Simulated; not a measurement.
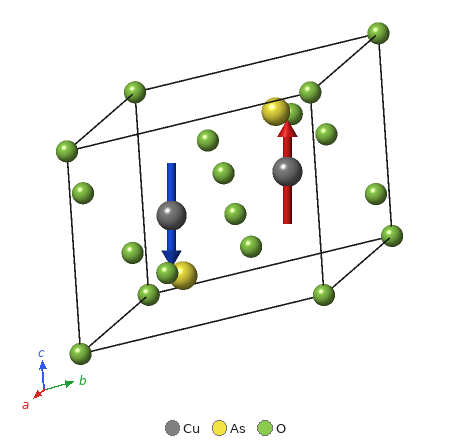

Spheres-only representation of a periodic structure, projected slightly off an axis. The lines enclose the simulation cell; boundary atoms appear with their images. Arrows are the site magnetic moments above 0.25 μB (those induced on non-metal atoms are left out); longer means larger, and red and blue are up and down (without spin-orbit coupling the axis itself is arbitrary).

This is the lowest state found for Cu2As2O7. Level of theory and settings: unnamed code, DFT, PAW plane waves, r2SCAN, an energy cutoff of 500 eV, Brillouin-zone sampling on a 4×4×4 mesh, Fermi-Dirac smearing of 0.024 eV, collinear spins.

> What is the magnetic arrangement?

Antiferromagnetic (within this cell). Site moments: 1 Cu +0.7 μB and 1 Cu −0.7 μB. The net spin moment of the whole cell is 0.0 μB.

Note that this is a measured structure from the Crystallography Open Database, scaled to 104.2 % of the listed volume, and that it hasn't been relaxed. An electronic-structure calculation with the program was run on it.

At this level of theory the cell isn't at rest (stretched, at -10 GPa and force components up to 3.8 eV/Å), so its distances can differ from those at equilibrium, the more so the softer the solid, and its magnetic state may change on relaxation.

The run behind this (11 atoms in its input) needed 3.3 min of wall time on 2 threads (processor not recorded). The program was a development build.
